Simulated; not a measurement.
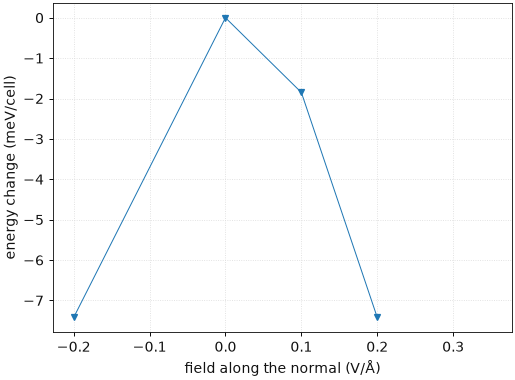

The picture above shows the energy change against field along the normal for P (a slab or sheet, periodic in two directions).

Starting cell:
```yaml
crystal:
  lattice:
    - [3.29619, 0.00000, 0.00000]
    - [0.00000, 4.43916, 0.00000]
    - [0.00000, 0.00000, 30.33671]
  atoms:
    - { symbol: P, position: [0.50000, 0.91750, 0.46501] }
    - { symbol: P, position: [0.00000, 0.58250, 0.46501] }
    - { symbol: P, position: [0.50000, 0.08250, 0.53499] }
    - { symbol: P, position: [0.00000, 0.41750, 0.53499] }
```

How it was computed, with an electronic-structure code: a free-standing sheet in an external electric field along +c, atoms held, the sheet is isolated along c, plane waves with PAW datasets, Γ-centred k mesh. Level: PBE with D3(BJ), no spin polarisation.

wave cutoff 420 eV; k mesh 10×8×1; occupations Gaussian; smearing width 0.02 eV; cell kind slab; boundary isolated.

The point at field along the normal 0.35 V/Å is left out of the plot. What does the calculation give there?

```csv
field along the normal (V/Å),energy change (meV/cell)
0.35,-22.73
```

Timing: 4 timed runs behind this (PBE+D3(BJ) single point; inputs of 4 atoms) took 55 to 71 s of wall time each, on one thread of Intel Xeon at 2.5 GHz (Skylake/Cascade Lake). The hosts were shared, so the times are rough. The program was a development build.
